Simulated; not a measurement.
Given this structure:

```cif
data_structure
_symmetry_space_group_name_H-M 'P 32 2 1'
_symmetry_Int_Tables_number 154
_cell_length_a 4.9153
_cell_length_b 4.9153
_cell_length_c 5.4221
_cell_angle_alpha 90.000
_cell_angle_beta 90.000
_cell_angle_gamma 120.000
_cell_volume 113.45
loop_
_atom_site_label
_atom_site_type_symbol
_atom_site_symmetry_multiplicity
_atom_site_Wyckoff_symbol
_atom_site_fract_x
_atom_site_fract_y
_atom_site_fract_z
_atom_site_occupancy
Si1 Si 3 a 0.46612 0.00000 0.66667 1
O1 O 6 c 0.27398 0.41015 0.22023 1
```

Question: Interpret the file: composition, symmetry and coordination.

Answer: The formula is SiO2. The lattice is primitive hexagonal and the space group P3_221 (No. 154). Counting shared atoms by their share gives 3 Si, 6 O, or 9 atoms. The polyhedra are SiO4 tetrahedra; they share corners. About every Si there are four O in a tetrahedral arrangement at 1.62 Å. Each O has two Si in a bent arrangement at 1.62 Å. The bonds build a three-dimensional framework.

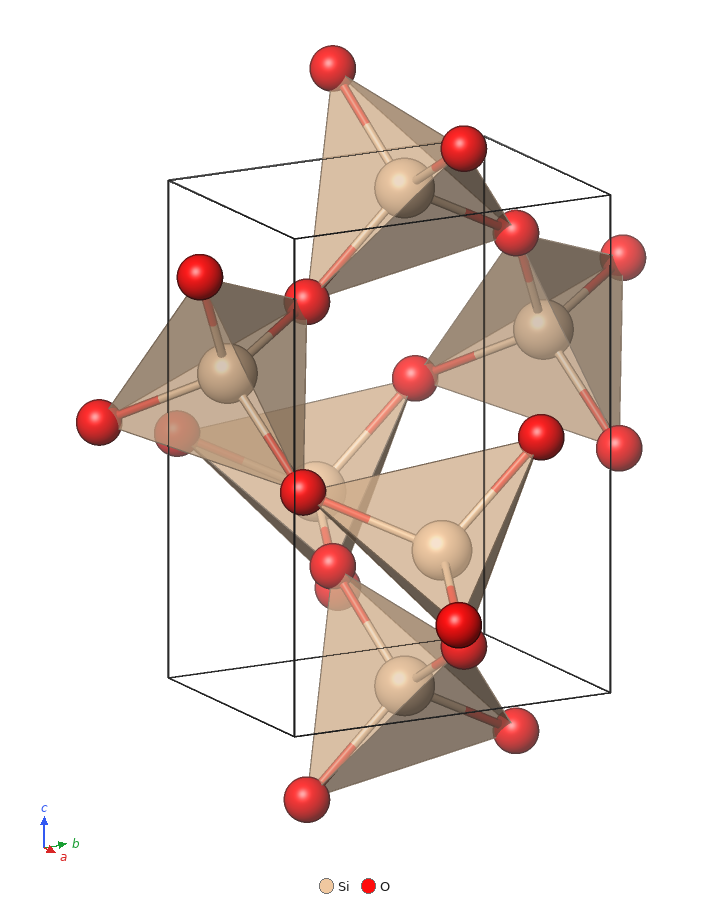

Polyhedral representation of a periodic structure, projected slightly off an axis. The frame is the conventional unit cell; atoms at its boundary are shown with their periodic copies. Some atoms of the next cells are drawn as well.

The model was built from a structure as deposited in the Crystallography Open Database. Atoms and cell were optimised with the program, DFT PBE+D3(BJ), scalar-relativistic, plane waves, PAW.

A run of the PBE+D3(BJ) cell relaxation behind this (9 atoms in its input) took 8.6 s of wall time on 2 threads of Intel Xeon Gold 6455B (Sapphire Rapids), with a peak memory of 0.43 GiB. The command was `dft run input.yaml --threads 2 --pin off --max-ram 5120MiB --backend cpu --events-out ev --progress --plain --runs-dir out`. The host was shared with other jobs. The program was a development build.
